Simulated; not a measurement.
## Electronic structure of Ga$_{15}$BO$_{24}$ (cell with a defect) in real space

The calculation's input:

```
crystal:
  lattice:
    - [4.7582719443, -1.5236598588, 5.647788817]
    - [6.1387134722, 4.5709795765, 0.0036360899]
    - [-1.3804415279, 6.0946394354, 5.6441527271]
  atoms:
    - { symbol: B, position: [0.8486630703, 0.8338731935, 0.8367608725] }
    - { symbol: Ga, position: [0.0986630703, 0.5838731935, 0.5867608725] }
    - { symbol: Ga, position: [0.5986630703, 0.0838731935, 0.0867608725] }
    - { symbol: Ga, position: [0.3486630703, 0.3338731935, 0.3367608725] }
    - { symbol: Ga, position: [0.9013369297, 0.4161268065, 0.4132391275] }
    - { symbol: Ga, position: [0.1513369297, 0.1661268065, 0.1632391275] }
    - { symbol: Ga, position: [0.6513369297, 0.6661268065, 0.6632391275] }
    - { symbol: Ga, position: [0.4013369297, 0.9161268065, 0.9132391275] }
    - { symbol: Ga, position: [0.0344139709, 0.7845495746, 0.1701913118] }
    - { symbol: Ga, position: [0.2844139709, 0.5345495746, 0.9201913118] }
    - { symbol: Ga, position: [0.7844139709, 0.0345495746, 0.4201913118] }
    - { symbol: Ga, position: [0.5344139709, 0.2845495746, 0.6701913118] }
    - { symbol: Ga, position: [0.7155860291, 0.4654504254, 0.0798086882] }
    - { symbol: Ga, position: [0.9655860291, 0.2154504254, 0.8298086882] }
    - { symbol: Ga, position: [0.4655860291, 0.7154504254, 0.3298086882] }
    - { symbol: Ga, position: [0.2155860291, 0.9654504254, 0.5798086882] }
    - { symbol: O, position: [0.9998582828, 0.0076739678, 0.7442090948] }
    - { symbol: O, position: [0.2498582828, 0.7576739678, 0.4942090948] }
    - { symbol: O, position: [0.7498582828, 0.2576739678, 0.9942090948] }
    - { symbol: O, position: [0.4998582828, 0.5076739678, 0.2442090948] }
    - { symbol: O, position: [0.7501417172, 0.2423260322, 0.5057909052] }
    - { symbol: O, position: [0.0001417172, 0.9923260322, 0.2557909052] }
    - { symbol: O, position: [0.5001417172, 0.4923260322, 0.7557909052] }
    - { symbol: O, position: [0.2501417172, 0.7423260322, 0.0057909052] }
    - { symbol: O, position: [0.0886993336, 0.56485855, 0.3485309209] }
    - { symbol: O, position: [0.3386993336, 0.31485855, 0.0985309209] }
    - { symbol: O, position: [0.8386993336, 0.81485855, 0.5985309209] }
    - { symbol: O, position: [0.5886993336, 0.06485855, 0.8485309209] }
    - { symbol: O, position: [0.6613006664, 0.68514145, 0.9014690791] }
    - { symbol: O, position: [0.9113006664, 0.43514145, 0.6514690791] }
    - { symbol: O, position: [0.4113006664, 0.93514145, 0.1514690791] }
    - { symbol: O, position: [0.1613006664, 0.18514145, 0.4014690791] }
    - { symbol: O, position: [0.4287499233, 0.9017975922, 0.6808392867] }
    - { symbol: O, position: [0.6787499233, 0.6517975922, 0.4308392867] }
    - { symbol: O, position: [0.1787499233, 0.1517975922, 0.9308392867] }
    - { symbol: O, position: [0.9287499233, 0.4017975922, 0.1808392867] }
    - { symbol: O, position: [0.3212500767, 0.3482024078, 0.5691607133] }
    - { symbol: O, position: [0.5712500767, 0.0982024078, 0.3191607133] }
    - { symbol: O, position: [0.0712500767, 0.5982024078, 0.8191607133] }
    - { symbol: O, position: [0.8212500767, 0.8482024078, 0.0691607133] }
  host:
    lattice:
      - [6.1387134722, -1.5236598588, 0.0036360899]
      - [6.1387134722, 1.5236598588, 0.0036360899]
      - [-1.3804415279, 0.0, 5.6441527271]
    atoms:
      - { symbol: Ga, position: [0.3412681319, 0.3412681319, 0.6854239428] }
      - { symbol: Ga, position: [0.6587318681, 0.6587318681, 0.3145760572] }
      - { symbol: Ga, position: [0.9094817728, 0.9094817728, 0.2046052827] }
      - { symbol: Ga, position: [0.0905182272, 0.0905182272, 0.7953947173] }
      - { symbol: O, position: [0.5037661253, 0.5037661253, 0.7440673777] }
      - { symbol: O, position: [0.4962338747, 0.4962338747, 0.2559326223] }
      - { symbol: O, position: [0.8267789418, 0.8267789418, 0.4372302546] }
      - { symbol: O, position: [0.1732210582, 0.1732210582, 0.5627697454] }
      - { symbol: O, position: [0.1652737577, 0.1652737577, 0.10958921] }
      - { symbol: O, position: [0.8347262423, 0.8347262423, 0.89041079] }
basis:
  ecutwfc: 420
  xc_grid: 2
kpoints:
  mp_grid: { grid: [2, 2, 2], shift: [0.5, 0.5, 0.5] }
hamiltonian:
  xc: pbesol
scf:
  occupations: { method: gaussian, width: 0.02 }
output:
  forces: true
  stress: false
  eigenvalues: true
  charged_corrections: { defect_position: [0.84866307, 0.83387319, 0.83676087] }
  write_density: true
  write_potential: true
  elf: true
  volumetric_format: npy
relax:
  adjacent_minimum: "off"
  f_tol: 0.03
  max_steps: 40
```

Run with:

```sh
dft run input.yaml --threads 8 --pin off --max-ram 16384MiB --backend cpu --events-out ev --progress --plain --runs-dir out
```

The fields are those of the run's last geometry, not of the input's.

Level of theory: DFT PBEsol, scalar-relativistic, plane waves, PAW.

In a PAW calculation such maps are meaningful between the atoms, not at the nuclei.

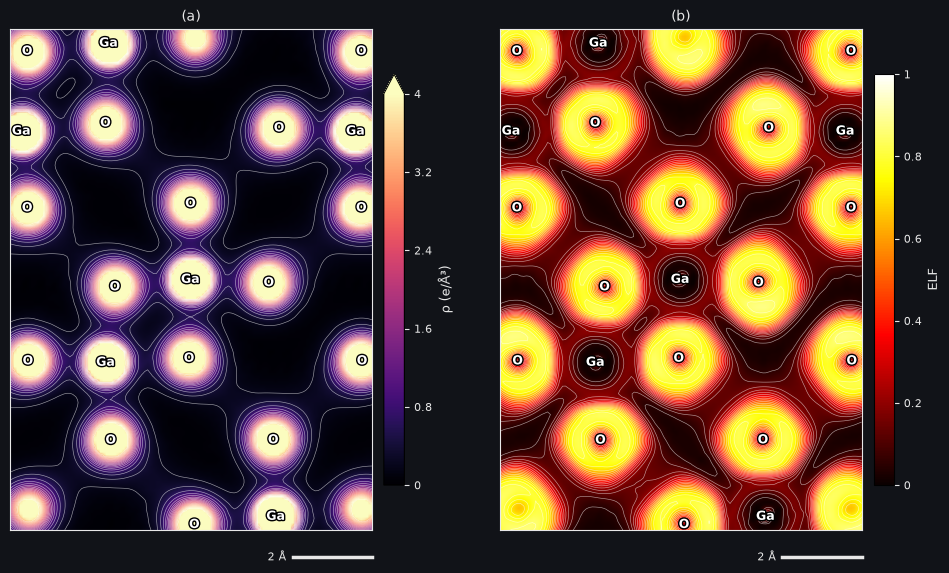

Figure 1. (a) valence electron density; (b) ELF on the (11̄0) plane of the calculation cell.

Read the bonding off the picture.

Answer. The section cuts through Ga and O sites. Atoms just off the plane (O, 0.3 Å away) can leave unmarked features too. Ga–O (1.99 Å): the density is about 0.61 e/Å³ at the midpoint; the ELF peaks at about 0.85 in the valence shell of O, 0.6 Å from its nucleus, and is about 0.30 at the midpoint. Ga–O (2.08 Å): the density is about 0.49 e/Å³ at the midpoint; the ELF peaks at about 0.85 in the valence shell of O, 0.6 Å from its nucleus, and is about 0.30 at the midpoint: no shared electron pair shows on this line. Between the atoms the lowest density in this plane is 0.01 e/Å³. The ELF also peaks beside O, away from the bonds: lone-pair regions.

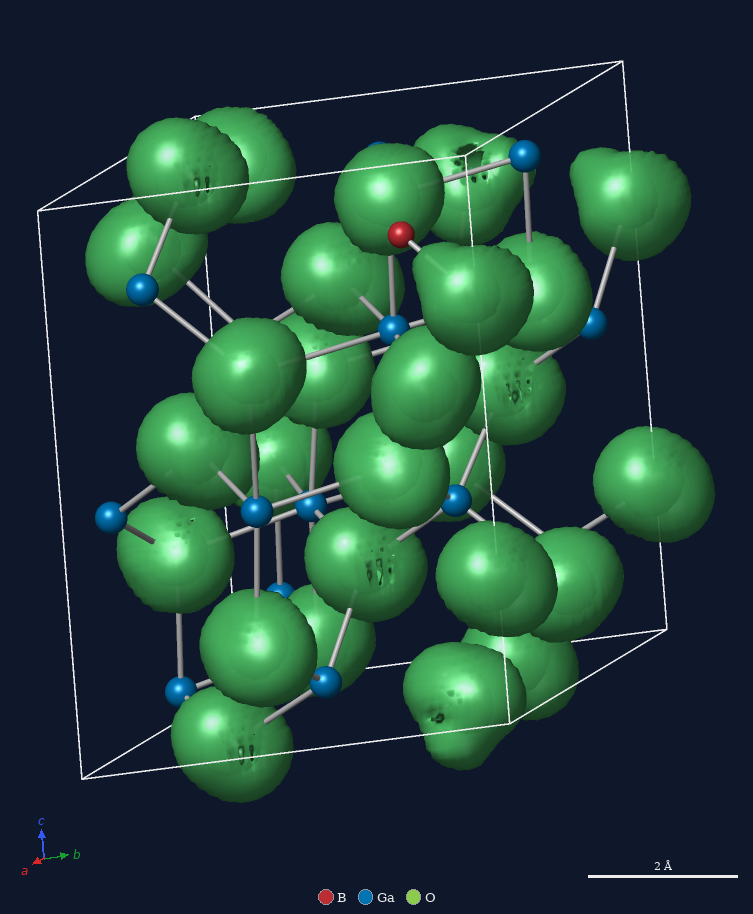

Figure 2. Isosurface of the ELF at 0.75 (green), seen slightly off an axis. Only the valence region is drawn (cores and ρ < 0.01 e/Å³ removed). Sticks mark near contacts.

Describe the localisation domains.

Answer. The ELF exceeds this value in three regions on O in which the atom's valence shell and bonds are merged and 21 regions wrapped around O (the valence shell of each), counted in one cell of 40 atoms. Any copies at cell faces, edges or corners count once.


B–O (1.40 Å): the ELF peaks at about 0.85 between the atoms; a shared but strongly polarised pair. Ga–O (1.81 Å): the ELF peaks at about 0.80 in the valence shell of O, 0.6 Å from its nucleus, and is about 0.40 at the midpoint.

Does the calculation make it a metal, or give it a gap?

Answer. It is gapped, with a Kohn–Sham gap of 3.1 eV on the k-point mesh (the band edges may lie off the mesh, which would make the gap smaller).

Timing: the PBEsol relaxation behind this (40 atoms in its input) took 3.7 min of wall time on 8 threads of Arm Neoverse N1, with a peak memory of 2 GiB. The machine was shared, so the time is rough. The program was a development build.
